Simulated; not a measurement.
# Band-structure calculation, with input and output: CuS (part 2 of 2)

CuS (P6₃/mmc, 4 atoms in the cell); DFT, r2SCAN, PAW with the program's default frozen-core files, scalar-relativistic, no spin polarisation; cutoff 500 eV, 13×13×6 k-mesh, Fermi–Dirac smearing of 0.03 eV. The structure derives from a Materials Project entry. It belongs to a series of runs on one base structure; here: PAW files in place of LAPW.

Geometry of the input (Å; fractional positions):
```
3.3432  0.0000  0.0000
-1.6716  2.8953  0.0000
0.0000  0.0000  6.1798
Cu 0.6667  0.3333  0.2500
Cu 0.3333  0.6667  0.7500
S  0.0000  0.0000  0.5000
S  0.0000  0.0000  0.0000
```

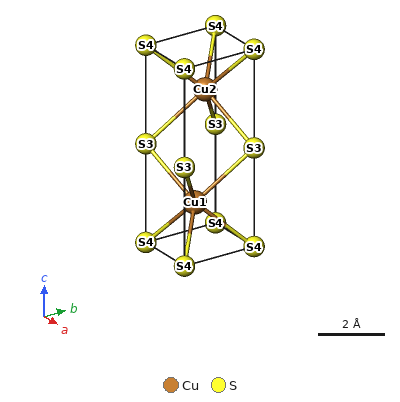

Fig. 1: The input geometry (ball-and-stick view of the cell of the calculation, seen slightly off an axis; atoms are numbered from 1 in the order of the input).

## File dos.tsv, continued
```
-2.200000	7.111564e0	4.050860e1
-2.000000	1.028335e1	4.184394e1
-1.800000	6.987182e0	4.391247e1
-1.600000	4.920006e0	4.506308e1
-1.400000	4.365411e0	4.604940e1
-1.200000	3.014914e0	4.672905e1
-1.000000	2.447108e0	4.728244e1
-0.800000	2.576755e0	4.777035e1
-0.600000	2.845282e0	4.830196e1
-0.400000	3.165526e0	4.892679e1
-0.200000	2.662616e0	4.951355e1
0.000000	2.297135e0	5.000277e1
0.200000	2.178020e0	5.045098e1
0.400000	1.893877e0	5.085608e1
0.600000	2.202375e0	5.122043e1
0.800000	1.534005e0	5.167327e1
1.000000	7.253177e-1	5.187435e1
1.200000	3.746344e-1	5.197624e1
1.400000	3.100712e-1	5.204432e1
1.600000	3.000717e-1	5.210105e1
1.800000	3.442902e-1	5.216440e1
2.000000	4.504803e-1	5.224374e1
2.200000	4.836373e-1	5.233897e1
2.400000	4.581382e-1	5.243417e1
2.600000	4.472703e-1	5.252380e1
2.800000	4.665546e-1	5.261446e1
3.000000	4.967951e-1	5.271079e1
3.200000	5.189575e-1	5.281293e1
3.400000	5.305589e-1	5.291777e1
3.600000	5.572150e-1	5.302590e1
3.800000	6.032208e-1	5.314158e1
4.000000	6.540411e-1	5.326741e1
4.200000	7.048293e-1	5.340316e1
4.400000	7.962989e-1	5.355144e1
4.600000	9.435399e-1	5.372435e1
4.800000	1.141185e0	5.393158e1
5.000000	1.399013e0	5.418674e1
5.200000	1.548185e0	5.448235e1
5.400000	1.451085e0	5.478796e1
5.600000	1.426711e0	5.507275e1
5.800000	1.509799e0	5.536429e1
6.000000	1.761037e0	5.568190e1
6.200000	2.494992e0	5.611030e1
6.400000	2.297605e0	5.660210e1
6.600000	1.973787e0	5.702482e1
6.800000	2.063386e0	5.742803e1
7.000000	2.032028e0	5.783942e1
7.200000	2.184634e0	5.825161e1
7.400000	2.766287e0	5.874675e1
7.600000	1.866281e0	5.924076e1
7.800000	9.172239e-1	5.950666e1
8.000000	9.128713e-1	5.968396e1
```

## File rho_z.tsv
```
# z_ang	rho[e/angstrom^3]
# format = dft-planar-average/11
# lattice	3.343202060	0.000000000	0.000000000
# lattice	-1.671601030	2.895297914	0.000000000
# lattice	0.000000000	0.000000000	6.179820000
# sites	4
# site	29	1.671601030	0.965099305	1.544955000
# site	29	-0.000000000	1.930198609	4.634865000
# site	16	0.000000000	0.000000000	3.089910000
# site	16	0.000000000	0.000000000	0.000000000
0.000000	4.043843e-1
0.128746	4.066662e-1
0.257493	4.091875e-1
0.386239	4.028335e-1
0.514985	3.834998e-1
0.643731	3.581972e-1
0.772478	3.527115e-1
0.901224	4.088704e-1
1.029970	5.909248e-1
1.158716	9.975037e-1
1.287463	1.681146e0
1.416209	2.441144e0
1.544955	2.791107e0
1.673701	2.441144e0
1.802448	1.681146e0
1.931194	9.975037e-1
2.059940	5.909248e-1
2.188686	4.088704e-1
2.317433	3.527115e-1
2.446179	3.581972e-1
2.574925	3.834998e-1
2.703671	4.028335e-1
2.832418	4.091875e-1
2.961164	4.066662e-1
3.089910	4.043843e-1
3.218656	4.066662e-1
3.347402	4.091875e-1
3.476149	4.028335e-1
3.604895	3.834998e-1
3.733641	3.581972e-1
3.862388	3.527115e-1
3.991134	4.088704e-1
4.119880	5.909248e-1
4.248626	9.975037e-1
4.377373	1.681146e0
4.506119	2.441144e0
4.634865	2.791107e0
4.763611	2.441144e0
4.892358	1.681146e0
5.021104	9.975037e-1
5.149850	5.909248e-1
5.278596	4.088704e-1
5.407343	3.527115e-1
5.536089	3.581972e-1
5.664835	3.834998e-1
5.793581	4.028335e-1
5.922328	4.091875e-1
6.051074	4.066662e-1
```

## File v_z.tsv
```
# z_ang	v_es[eV]	v_tot[eV]
# format = dft-planar-average/11
# xc	r2scan
# density_cutoff_ev	2000
# datasets	Cu=:simpson_from_first_knot:soft:shift=0	S=:simpson_from_first_knot:soft:shift=0
# lattice	3.343202060	0.000000000	0.000000000
# lattice	-1.671601030	2.895297914	0.000000000
# lattice	0.000000000	0.000000000	6.179820000
# sites	4
# site	29	1.671601030	0.965099305	1.544955000
# site	29	-0.000000000	1.930198609	4.634865000
# site	16	0.000000000	0.000000000	3.089910000
# site	16	0.000000000	0.000000000	0.000000000
0.000000	4.264570e0	-8.312026e0
0.128746	4.364510e0	-8.159291e0
0.257493	4.713445e0	-7.520040e0
0.386239	5.431295e0	-6.547959e0
0.514985	6.575573e0	-5.137705e0
0.643731	7.770721e0	-3.688691e0
0.772478	8.240349e0	-2.944604e0
0.901224	7.573758e0	-3.496273e0
1.029970	6.101613e0	-4.907120e0
1.158716	4.496365e0	-6.588482e0
1.287463	3.212780e0	-8.045363e0
1.416209	2.430468e0	-8.897865e0
1.544955	2.172294e0	-9.345284e0
1.673701	2.430468e0	-8.897865e0
1.802448	3.212780e0	-8.045363e0
1.931194	4.496365e0	-6.588482e0
2.059940	6.101613e0	-4.907120e0
2.188686	7.573758e0	-3.496273e0
2.317433	8.240349e0	-2.944604e0
2.446179	7.770721e0	-3.688691e0
2.574925	6.575573e0	-5.137705e0
2.703671	5.431295e0	-6.547959e0
2.832418	4.713445e0	-7.520040e0
2.961164	4.364510e0	-8.159291e0
3.089910	4.264570e0	-8.312026e0
3.218656	4.364510e0	-8.159291e0
3.347402	4.713445e0	-7.520040e0
3.476149	5.431295e0	-6.547959e0
3.604895	6.575573e0	-5.137705e0
3.733641	7.770721e0	-3.688691e0
3.862388	8.240349e0	-2.944604e0
3.991134	7.573758e0	-3.496273e0
4.119880	6.101613e0	-4.907120e0
4.248626	4.496365e0	-6.588482e0
4.377373	3.212780e0	-8.045363e0
4.506119	2.430468e0	-8.897865e0
4.634865	2.172294e0	-9.345284e0
4.763611	2.430468e0	-8.897865e0
4.892358	3.212780e0	-8.045363e0
5.021104	4.496365e0	-6.588482e0
5.149850	6.101613e0	-4.907120e0
5.278596	7.573758e0	-3.496273e0
5.407343	8.240349e0	-2.944604e0
5.536089	7.770721e0	-3.688691e0
5.664835	6.575573e0	-5.137705e0
5.793581	5.431295e0	-6.547959e0
5.922328	4.713445e0	-7.520040e0
6.051074	4.364510e0	-8.159291e0
```

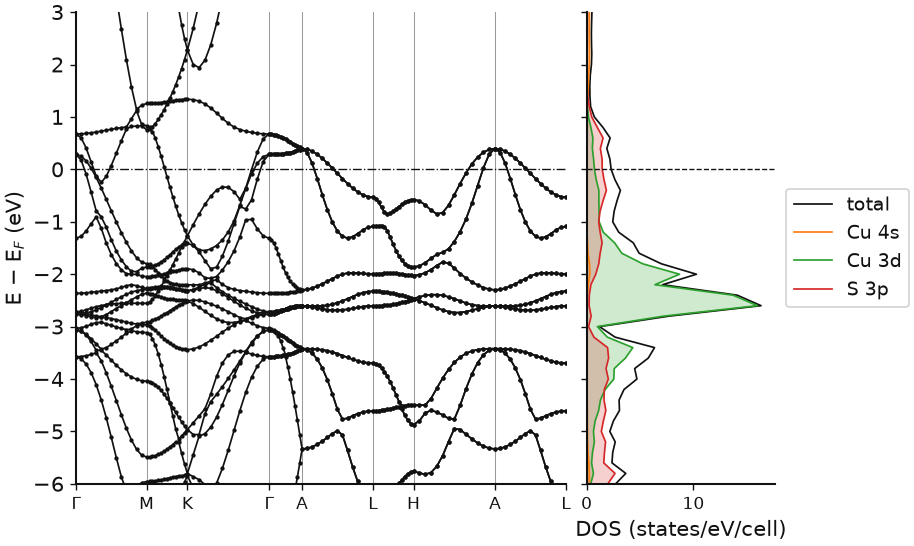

Fig. 2: Band structure along Γ–M–K–Γ–A–L–H–A–L and density of states (projected on Löwdin-orthogonalised atomic shells), with energies from the Fermi level. Bands cross the Fermi level: a metal at this level of theory.

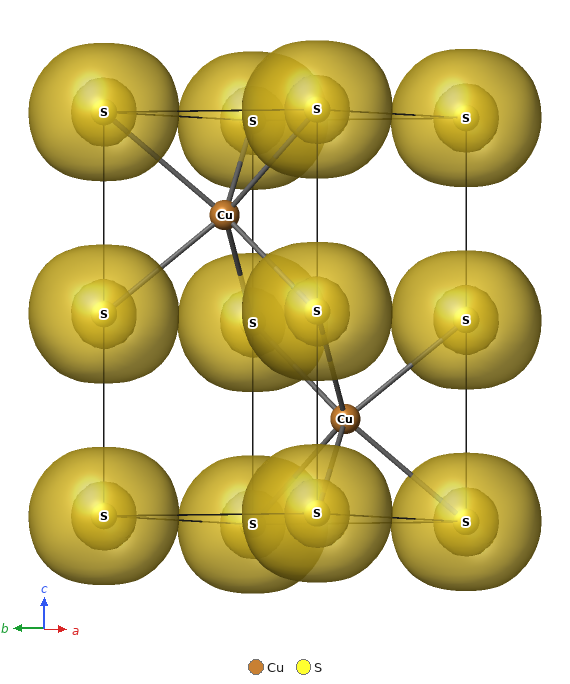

Fig. 3: Isosurface of the electron localisation function at 0.65 (yellow), seen at an oblique angle. Only the valence region is drawn (cores and ρ < 0.01 e/Å³ removed). Sticks mark near contacts. The outline is the cell set on symmetry axes. Values along some short contacts: Cu–S (2.47 Å): the ELF is about 0.40 at the midpoint; a polar contact without a shared pair, in a metal. The fields are those of the smooth PAW valence density.

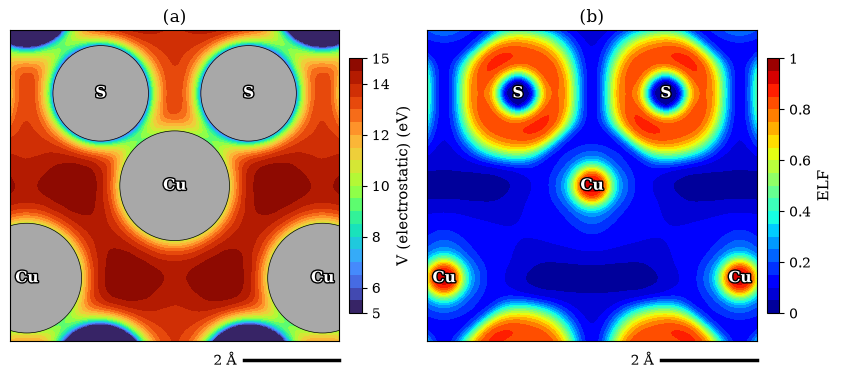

Fig. 4: (a) electrostatic potential energy of an electron; (b) electron localisation function on the (110) plane of the conventional cell. Grey discs, where drawn, cover atomic cores. The plane passes through Cu and S nuclei. Cu–S (2.47 Å): the ELF is about 0.40 at the midpoint (no shared pair; the contact is polar). The strong features right at Cu lie inside the PAW spheres (semicore, d or f shells) and say nothing about bonding. Outside the cores the potential energy rises away from the atoms and is highest about 2.0 Å from the nearest atoms; outside the discs it spans about 9 eV, and its zero is arbitrary.

## Summary

| quantity | value |
| --- | --- |
| outcome | converged |
| space group (tolerance 0.01 Å) | P6₃/mmc (194) |
| electrons treated | 50 |
| free energy | −15074.0184 eV |
| Fermi energy | 10.883 eV |
| pressure | −1.29 GPa |
| field gradient V_zz (10²¹ V/m²) | Cu 0.99, Cu 0.99, S 2.25, S 2.25 |
| electronic character | metal |
| largest force (length of the vector) | under 0.001 eV/Å |
| wall time | 58 s |
| peak memory | 0.56 GiB |

Hardware used: one thread of Arm Neoverse V1. The host was shared, and the program was a development build.
